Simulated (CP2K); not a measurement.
## A series of single points on W

System: W (Im-3m, 1 atom in the cell).
Method: Kohn-Sham DFT of a periodic cell, PBEsol, GTH-PBE with UZH-TZVP basis, no spin polarisation (CP2K 2026.2).

The 6 runs differ only in the geometry, by an even scaling of the cell at fixed fractional positions. The structure derives from an entry of the Crystallography Open Database.

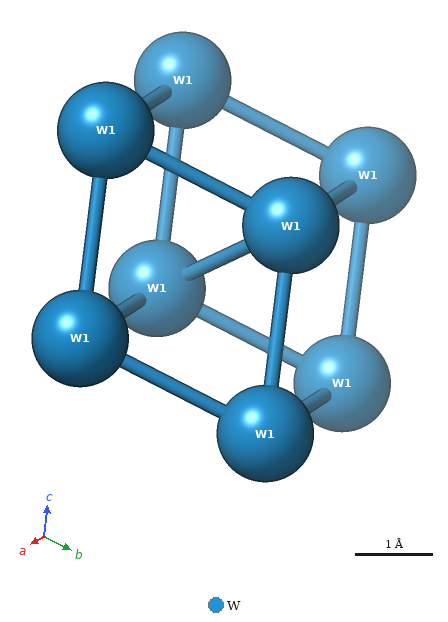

Figure 1. The structure of run 4 (ball-and-stick view of the cell of the calculation, seen slightly off an axis; atoms are numbered from 1 in the order of the input).

**Input of run 4**
```
&GLOBAL
  PROJECT w_eos
  RUN_TYPE ENERGY_FORCE
  PRINT_LEVEL LOW
&END GLOBAL
&FORCE_EVAL
  METHOD QS
  STRESS_TENSOR ANALYTICAL
  &DFT
    BASIS_SET_FILE_NAME BASIS_MOLOPT_UZH
    POTENTIAL_FILE_NAME POTENTIAL_UZH
    WFN_RESTART_FILE_NAME previous-RESTART.kp
    &MGRID
      CUTOFF 450
      REL_CUTOFF 60
      NGRIDS 5
    &END MGRID
    &QS
      METHOD GPW
      EPS_DEFAULT 1.0E-10
    &END QS
    &KPOINTS
      SCHEME MONKHORST-PACK 12 12 12
      GAMMA_CENTERED T
      SYMMETRY T
      SYMMETRY_BACKEND SPGLIB
    &END KPOINTS
    &SCF
      SCF_GUESS RESTART
      EPS_SCF 1.0E-6
      MAX_SCF 100
      ADDED_MOS 11
      CHOLESKY OFF
      EPS_EIGVAL 1.0E-7
      &DIAGONALIZATION ON
        ALGORITHM STANDARD
      &END DIAGONALIZATION
      &MIXING ON
        METHOD BROYDEN_MIXING
        ALPHA 0.4
        BETA 1.5
        NBUFFER 8
      &END MIXING
      &SMEAR ON
        METHOD FERMI_DIRAC
        ELECTRONIC_TEMPERATURE [K] 580.226
      &END SMEAR
    &END SCF
    &XC
      &XC_FUNCTIONAL
        &GGA_X_PBE_SOL
        &END GGA_X_PBE_SOL
        &GGA_C_PBE_SOL
        &END GGA_C_PBE_SOL
      &END XC_FUNCTIONAL
    &END XC
    &PRINT
      &KPOINTS ON
      &END KPOINTS
      &MULLIKEN ON
      &END MULLIKEN
      &MO ON
        ENERGIES T
        OCCUPATION_NUMBERS T
        &EACH
          QS_SCF 0
        &END EACH
        ADD_LAST NUMERIC
      &END MO
    &END PRINT
  &END DFT
  &SUBSYS
    &CELL
      ABC 2.7588528080 2.7588528080 2.7588528080
      ALPHA_BETA_GAMMA 109.4712206319 109.4712206349 109.4712206350
      PERIODIC XYZ
    &END CELL
    &COORD
      SCALED
      W   0.0000000000 0.0000000000 0.0000000000
    &END COORD
    &KIND W
      BASIS_SET TZVP-MOLOPT-PBE-GTH-q14
      POTENTIAL GTH-PBE-q14
    &END KIND
    &PRINT
      &ATOMIC_COORDINATES ON
      &END ATOMIC_COORDINATES
      &CELL ON
      &END CELL
    &END PRINT
  &END SUBSYS
  &PRINT
    &FORCES ON
    &END FORCES
    &STRESS_TENSOR ON
    &END STRESS_TENSOR
  &END PRINT
&END FORCE_EVAL
```

Command:
```bash
OMP_NUM_THREADS=1 cp2k.psmp -i w_eos.inp -o w_eos.out
```

Lattice vectors (Å) and fractional positions of run 4:
```
   2.758853    0.000000    0.000000
  -0.919618    2.601071    0.000000
  -0.919618   -1.300536    2.252594
W   0.000000  0.000000  0.000000
```

Run 5 has the same physical settings and fractional positions; its lattice vectors (Å) are:
```
   2.776768    0.000000    0.000000
  -0.925589    2.617962    0.000000
  -0.925589   -1.308981    2.267222
```

**Results, with one run withheld**

```csv
run,volume per atom (Å³),"free energy per atom, from the lowest run given (meV)",pressure (GPa)
1,14.897,40.59,17.91
2,15.214,12.96,10.14
3,15.531,0.00,3.08
4,16.165,12.86,−9.20
5,16.482,?,?
6,16.798,69.90,−19.30
```

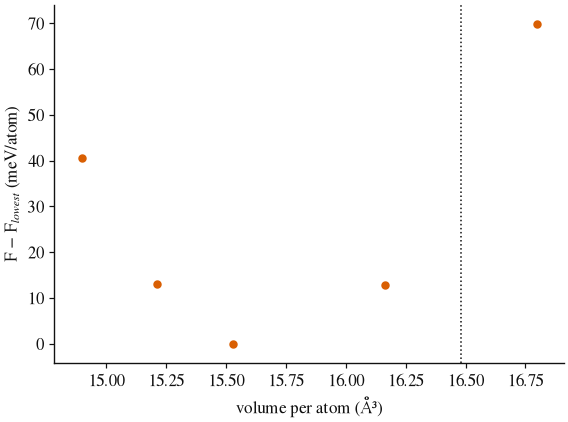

Figure 2. Free energy per atom of the runs given; the dotted line marks run 5.

Fit the runs given and predict run 5.

A cubic polynomial in V^(−2/3) (the Birch–Murnaghan form), fitted to the 5 runs given, misses them by under 0.01 meV per atom. With x = V^(−2/3) − 0.15951 Å⁻², it reads F = −1.3969 − 334.15 x + 1.3775e+06 x² − 1.4769e+06 x³ (meV per atom). At run 5 it gives 36.41 meV per atom, and the run itself gives 36.39. The slope of the fit gives a pressure −dF/dV of −14.52 GPa there, and the run prints −14.50 GPa. The fit has its minimum at 15.679 Å³ per atom, where V d²F/dV² gives 319 GPa: the bulk modulus at this level, since symmetry fixes the shape and the positions.

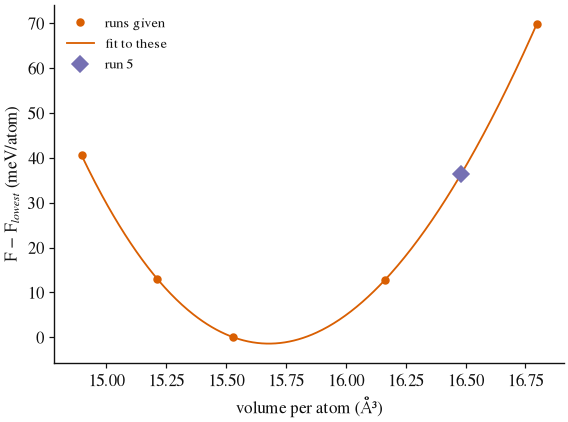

Figure 3. The fit and the withheld run.

**Some lines of the output (run 5)**
```
[...]
 CELL| Volume [angstrom^3]:                                            16.481505
 CELL_REF| Volume [angstrom^3]:                                        16.481505
                        Smear method:                                FERMI_DIRAC
  Step     Update method      Time    Convergence         Total energy    Change
  Fermi energy:                                                 0.55812276317377
  Total energy:                                               -68.07663657369814
  Total energy (extrapolated to T->0):                        -68.07656632979563
 MO| E(Fermi):            0.558123 a.u.         15.187293 eV
 MO| Band gap:            0.161085 a.u.          4.383343 eV
 MO| Band gap:            0.132978 a.u.          3.618523 eV
 MO| Band gap:            0.173646 a.u.          4.725158 eV
 MO| Band gap:            0.149974 a.u.          4.080995 eV
 MO| Band gap:            0.179025 a.u.          4.871518 eV
 MO| Band gap:            0.194656 a.u.          5.296851 eV
```

Notes: Spin–orbit coupling is left out, which matters for W.

Timing: 6 timed runs behind this (PBEsol single point) took 81 to 92 s of wall time each (median 87 s), on one thread of Arm Neoverse V2. The hosts were shared, so the times are rough.
